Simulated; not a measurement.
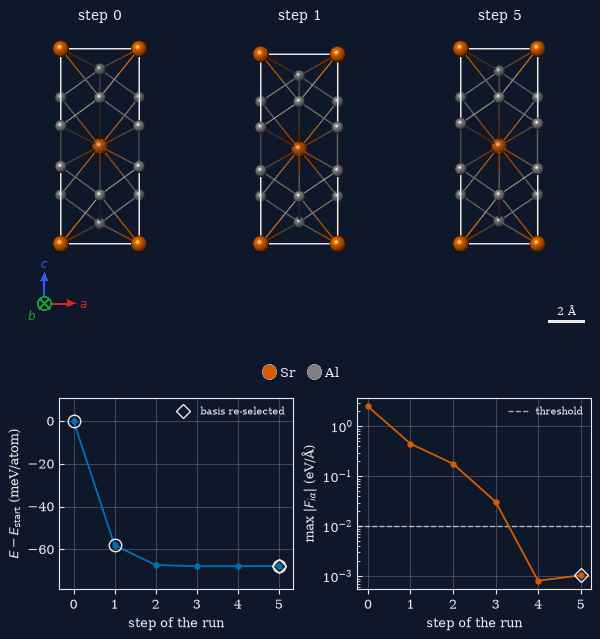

Frames of a relaxation of crystalline SrAl4 (set up in I4/mmm), marked on the history of the run. Style: ball-and-stick. Shown: the conventional cell (2 times the calculation's cell), along the b axis. Lengths and directions refer to the drawn axes.

The run lets cell and atoms move.

The calculation used Kohn-Sham DFT of a periodic cell, LDA, built-in PAW.

The input:
```yaml
crystal:
  lattice:
    - [-2.2212, 2.2212, 5.5418]
    - [2.2212, -2.2212, 5.5418]
    - [2.2212, 2.2212, -5.5418]
  atoms:
    - { symbol: Sr, position: [0.0, 0.0, 0.0] }
    - { symbol: Al, position: [0.604282, 0.604282, 0.0] }
    - { symbol: Al, position: [0.395718, 0.395718, 0.0] }
    - { symbol: Al, position: [0.25, 0.75, 0.5] }
    - { symbol: Al, position: [0.75, 0.25, 0.5] }
hamiltonian:
  xc: lda
  pseudopotentials: { kind: paw }
kpoints:
  mp_grid: { grid: [7, 7, 7] }
scf:
  occupations: { method: fermi_dirac, width: 0.05 }
output:
  forces: true
  stress: true
  eigenvalues: true
  write_density: true
  write_potential: true
  elf: true
  volumetric_format: npy
relax:
  f_tol: 0.01
  max_steps: 40
  cell: { stress_tol: 0.05 }
```

Command:
```bash
dft run input.yaml --threads 2 --pin off --max-ram 5632MiB --backend cpu --events-out ev --progress --plain --runs-dir out
```

Describe the path.

The largest moves relative to the cell, 0.13 Å, are those of Al atoms. Sr stays in place. The volume changes by −3.4 %, with a = b 4.442 → 4.364 Å (−1.8 %), c 11.084 → 11.092 Å (+0.1 %). Among the contacts that change: Al–Al 2.312 → 2.570 Å, Al–Al 2.746 → 2.641 Å, Al–Sr 3.551 → 3.529 Å, Al–Sr 3.347 → 3.343 Å. The space group stays I4/mmm (No. 139). After 4 accepted moves (5 points after the start) the energy has fallen by 67.8 meV per atom. The largest force component goes from 2.5 to 0.001 eV/Å. The pressure goes from −1.52 to −0.02 GPa. The SCF was repeated once at an unchanged geometry on a basis and grid sized afresh for the cell, which shifted the energy by 0.1 meV per atom at most. The run took 16 s on 2 threads of Arm Neoverse V1 (shared host), peak memory 0.4 GiB. Energy changes below include the shifts from bases selected anew. From step 0 to 1: Al atoms move most (0.11 Å), volume −6.3 %, energy −58.1 meV per atom. From step 1 to 5: Al atoms move most (0.02 Å), volume +3.1 %, energy −9.7 meV per atom.
